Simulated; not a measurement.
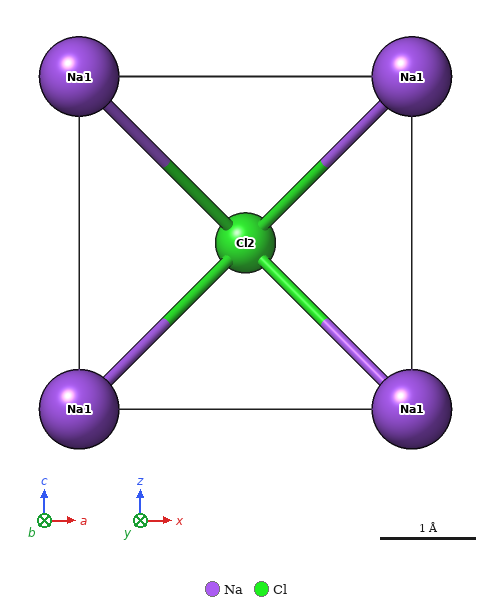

Energy scan for solid NaCl (Pm-3m), in which the cell is strained in shear in the xz plane, with the atoms kept at their fractional coordinates. x, y and z are the Cartesian axes of the input. The picture shows the reference cell. A ball-and-stick model of the cell of the calculation, seen along the b axis.

These are results of DFT PBEsol, scalar-relativistic, plane waves, PAW, not measurements. Set-up: plane-wave cutoff 420 eV; k-point mesh 6 × 6 × 6; occupations gaussian; smearing width 0.05 eV; no spin polarisation. Energies (free energies at the smearing named) are counted from the cell as listed in its source, which wasn't relaxed.

The input:
```yaml
crystal:
  lattice:
    - [3.50219, 0.0, 0.0]
    - [0.0, 3.50219, 0.0]
    - [0.0, 0.0, 3.50219]
  atoms:
    - { symbol: Na, position: [0.0, 0.0, 0.0] }
    - { symbol: Cl, position: [0.5, 0.5, 0.5] }
basis:
  ecutwfc: 420
kpoints:
  mp_grid: { grid: [6, 6, 6] }
hamiltonian:
  xc: pbesol
scf:
  occupations: { method: gaussian, width: 0.05 }
output:
  forces: true
  stress: true
  eigenvalues: true
```

Launched with:
```bash
dft run input.yaml --threads 1 --pin off --max-ram 1228MiB --backend cpu --events-out ev --progress --plain --runs-dir out
```

Predict the energy profile (the strain: −0.1500, −0.1125, −0.0750, −0.0375, 0.0000, 0.0187, 0.0375, 0.0562, 0.0750, 0.0937, 0.1125, 0.1312, 0.1500).

Answer.
```tsv
engineering shear strain	ΔE (meV/atom)
−0.1500	−3.77
−0.1125	−2.36
−0.0750	−1.13
−0.0375	−0.29
0.0000	0.00
0.0187	−0.07
0.0375	−0.29
0.0562	−0.65
0.0750	−1.13
0.0937	−1.70
0.1125	−2.36
0.1312	−3.06
0.1500	−3.77
```

Points that are alike by symmetry were computed once.

Of the computed points the lowest is at the strain −0.15 and 0.15 (by symmetry), −3.77 meV/atom. A local maximum lies at 0.00 (0.00 meV/atom). The energy is still falling at the end of the range, so the minimum along this coordinate lies there or beyond. At the ends of the scan the energy is −3.77 meV/atom (−0.15) and −3.77 meV/atom (0.15). The unrelaxed reference is under a pressure of −1.2 GPa. The distortion takes the space group from Pm-3m to Cmmm. At the strain −0.15 the cell of the drawing goes a 3.502 → 3.512 Å, c 3.502 → 3.512 Å, β 90.0° → 98.6°.

As a plot (hollow markers are points alike by symmetry):

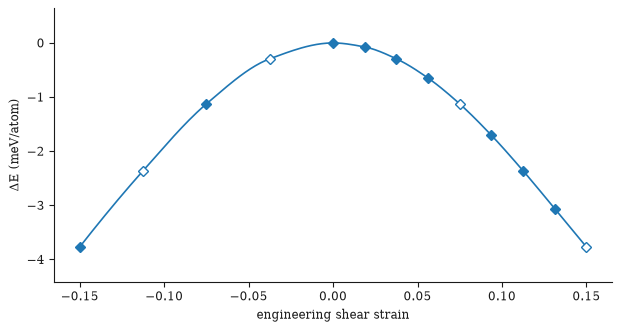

Time and hardware: 9 of the runs behind this (PBEsol single point; inputs of 2 atoms) took 1.2 to 2.5 s of wall time each (median 2.3 s), on one thread (processor not recorded). The program was a development build.
